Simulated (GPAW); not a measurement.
System: TiP (space group P6_3/mmc).

Computed with GPAW 26.7.0: PAW DFT in plane waves, on a grid or in atomic orbitals, no spin polarisation; energies at scaled volumes of the given cell, shape and fractions fixed, counted from the fit's minimum, third-order Birch-Murnaghan fit. All runs: no spin polarisation.

occupations Fermi–Dirac; smearing width 0.05 eV; wave cutoff 600 eV.

Settings that differ: PBEsol: k mesh 7×7×6, potentials PAW-data-sets-made-by gpaw-setup-for-the-functional; LDA: k mesh 6×6×5, potentials GPAW-PAW-data-sets-(gpaw-data-1.2.1).

What does the calculation give for the pressure against volume, with one curve for each functional? The cases: PBEsol; LDA.

The fitted equilibrium volumes, smallest first, are LDA 17.898, PBEsol 18.375 Å³/atom. The fitted bulk moduli, smallest first, are PBEsol 113.4, LDA 119.3 GPa. For PBEsol, the pressure falls from 3.61 GPa at volume 17.77 Å³/atom to −8.66 GPa at 20.04 Å³/atom, and changes sign near 18.31 Å³/atom. For LDA, the pressure falls from 0.41 GPa at volume 17.77 Å³/atom to −11.13 GPa at 20.04 Å³/atom, and changes sign near 17.83 Å³/atom.

PBEsol:
| volume (Å³/atom) | pressure (GPa) |
| --- | --- |
| 17.77 | 3.61 |
| 18.15 | 1.00 |
| 18.53 | −1.35 |
| 18.90 | −3.47 |
| 19.28 | −5.38 |
| 19.66 | −7.10 |
| 20.04 | −8.66 |

LDA:
| volume (Å³/atom) | pressure (GPa) |
| --- | --- |
| 17.77 | 0.41 |
| 18.15 | −2.05 |
| 18.53 | −4.27 |
| 18.90 | −6.27 |
| 19.28 | −8.06 |
| 19.66 | −9.68 |
| 20.04 | −11.13 |

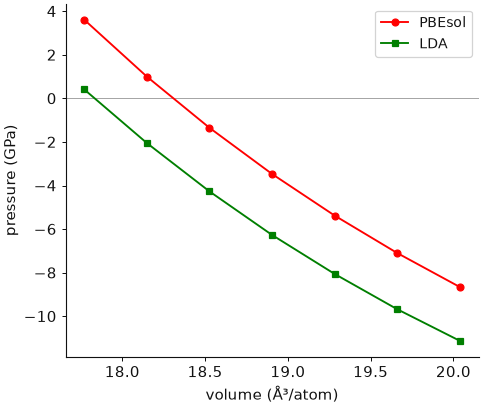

Note: the atomic fractions, and in a volume scan the shape, are frozen while scaling, which makes layered, chain and framework solids too stiff.

Wall-clock times with 4 atoms in the input: PBEsol equation of state, 4.4 min on one thread of AMD EPYC 7R13 (Zen 3); LDA equation of state, 5.2 min on one thread of Intel Xeon Platinum 8259CL (Skylake/Cascade Lake). The times give a sense of scale, and aren't a controlled comparison. The hosts were shared with other jobs.
